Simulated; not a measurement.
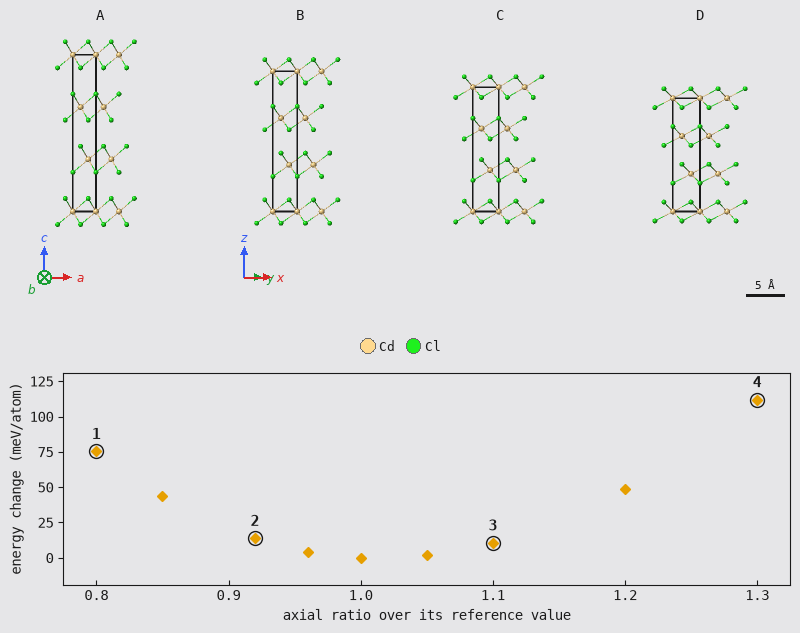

Energy scan for crystalline CdCl$_{2}$ (R-3m), in which the ratio of the cell's length along z to its lengths across, counted as 1 for the reference, is changed at fixed volume (a c/a path), with the atoms kept at their fractional coordinates. x, y and z are the Cartesian axes of the input. The frames are shuffled; the numbered points of the plot belong to them. Style: ball-and-stick. Shown: the conventional cell (3 times the calculation's cell), repeated 2 × 2 × 1 with one cell outlined, along the b axis. Lengths and directions refer to the drawn axes.

Method: DFT LDA, scalar-relativistic, plane waves, PAW. Settings: plane-wave cutoff 420 eV; k-point mesh 9 × 9 × 9; occupations gaussian; smearing width 0.05 eV; no spin polarisation. Energies (free energies at the smearing named) are counted from the cell as listed in its source, which wasn't relaxed.

Match the frames to the points.

Point 1 is frame D (the relative ratio 0.80, 75.3 meV/atom); 2 is frame C (the relative ratio 0.92, 13.8 meV/atom); 3 is frame B (the relative ratio 1.10, 10.5 meV/atom); 4 is frame A (the relative ratio 1.30, 112.0 meV/atom). Of the computed points the lowest is at the relative ratio 1.00, 0.0 meV/atom. The unrelaxed reference is under a pressure of −3.7 GPa. The distortion keeps the space group R-3m. At the relative ratio 1.30 the cell of the drawing goes a 3.853 → 3.531 Å, b 3.853 → 3.531 Å, c 17.458 → 20.794 Å.

Run times: 9 of the runs behind this (LDA single point; inputs of 3 atoms) took 3.9 to 5.2 s of wall time each (median 4.7 s), on one thread (processor not recorded). The program was a development build.
